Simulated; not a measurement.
The coordinates of a crystal:

```cif
data_structure
_symmetry_space_group_name_H-M 'P 4 m m'
_symmetry_Int_Tables_number 99
_cell_length_a 4.0123
_cell_length_b 4.0123
_cell_length_c 4.0459
_cell_angle_alpha 90.000
_cell_angle_beta 90.000
_cell_angle_gamma 90.000
_cell_volume 65.13
loop_
_atom_site_label
_atom_site_type_symbol
_atom_site_symmetry_multiplicity
_atom_site_Wyckoff_symbol
_atom_site_fract_x
_atom_site_fract_y
_atom_site_fract_z
_atom_site_occupancy
Ti1 Ti 1 b 0.50000 0.50000 0.51000 1
O1 O 2 c 0.50000 0.00000 0.47900 1
O2 O 1 b 0.50000 0.50000 0.97800 1
Ba1 Ba 1 a 0.00000 0.00000 0.00000 1
```

### Interpret the file: composition, symmetry and coordination.

The material is BaTiO$_{3}$. The symmetry is that of P4mm (No. 99), on a primitive tetragonal lattice. The cell comprises 1 formula unit: 1 Ba, 1 Ti, 3 O. Ti bonds to six O in a distorted octahedral arrangement at 1.89 to 2.15 Å. O is coordinated by four Ba and two Ti in a distorted octahedral arrangement (2.79 to 2.91 Å to Ba, 1.89 to 2.15 Å to Ti). Around each Ba lie twelve O in a cuboctahedral arrangement at 2.79 to 2.91 Å. The bonds build a three-dimensional framework.

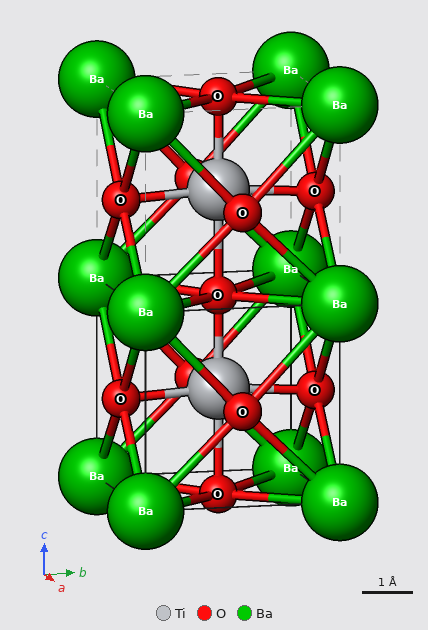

Drawn in the ball-and-stick manner and seen slightly off an axis. A block of 1×1×2 cells is shown, with one conventional unit cell in solid outline. Colours: barium green, titanium light grey, oxygen red.

The model is a structure as deposited in the Crystallography Open Database, scaled to 101.6 % of the listed volume; its atoms and cell weren't optimised. A calculation with the program used it as input.

Timing: the run behind this (10 atoms in its input) took 1.8 min of wall time on 2 threads of Arm Neoverse V1, with a peak memory of 0.98 GiB. The command was `dft run input.yaml --threads 2 --pin off --max-ram 5120MiB --backend cpu --events-out ev --progress --plain --runs-dir out`. The host was shared, and the program was a development build.
